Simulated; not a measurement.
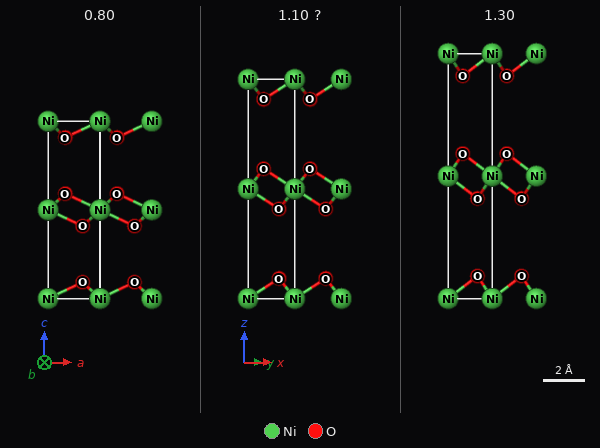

A scan of crystalline NiO₂ (P6_3/mmc): the ratio of the cell's length along z to its lengths across, counted as 1 for the reference, is changed at fixed volume (a c/a path), with the atoms kept at their fractional coordinates. x, y and z are the Cartesian axes of the input. A ball-and-stick model of the cell of the calculation, repeated 2 × 2 × 1 with one cell outlined, seen along the b axis.

Method: DFT r2SCAN, scalar-relativistic, plane waves, PAW. Settings: plane-wave cutoff 500 eV; k-point mesh 12 × 12 × 4; occupations gaussian; smearing width 0.05 eV; no spin polarisation. Energies (free energies at the smearing named) are counted from the relaxed crystal.

```csv
axial ratio over its reference value,energy change (meV/atom)
0.80,163.8
0.85,89.7
0.92,24.5
0.96,5.9
1.00,0.0
1.05,9.1
1.10,?
1.20,131.5
1.30,278.5
```

**Estimate the missing energy from the other rows, and compare with the calculation.**

A straight line between the two neighbours gives 49.9 meV/atom. A cubic through the four nearest rows (1.00, 1.05, 1.20, 1.30) gives, with Lagrange weights, (−0.3333)(0.0) + (1.0667)(9.1) + (0.3333)(131.5) + (−0.0667)(278.5) = 35.0 meV/atom. The calculation gives 35.0 meV/atom, so the cubic is right to the digits shown and the straight line 14.9 meV/atom too high, as the curve bends upwards here.

The whole profile:

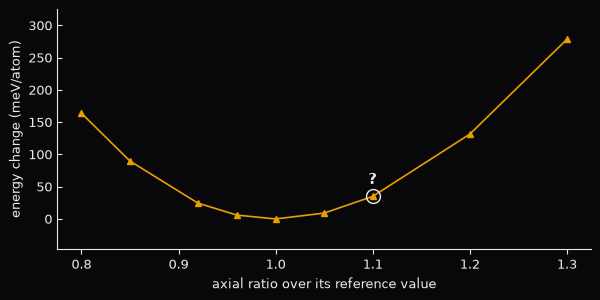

Limits of the set-up: layers or molecules are held without a dispersion correction, so any spacing between them is unreliable.

Time and hardware: 9 of the runs behind this (r2SCAN single point; inputs of 6 atoms) took 33 to 51 s of wall time each (median 39 s), on one thread of Intel Xeon at 2.5 GHz (Skylake/Cascade Lake). Launch command: `dft run input.yaml --threads 1 --pin off --max-ram 2560MiB --backend cpu --events-out ev --progress --plain --runs-dir out`. The hosts were shared, and the program was a development build.
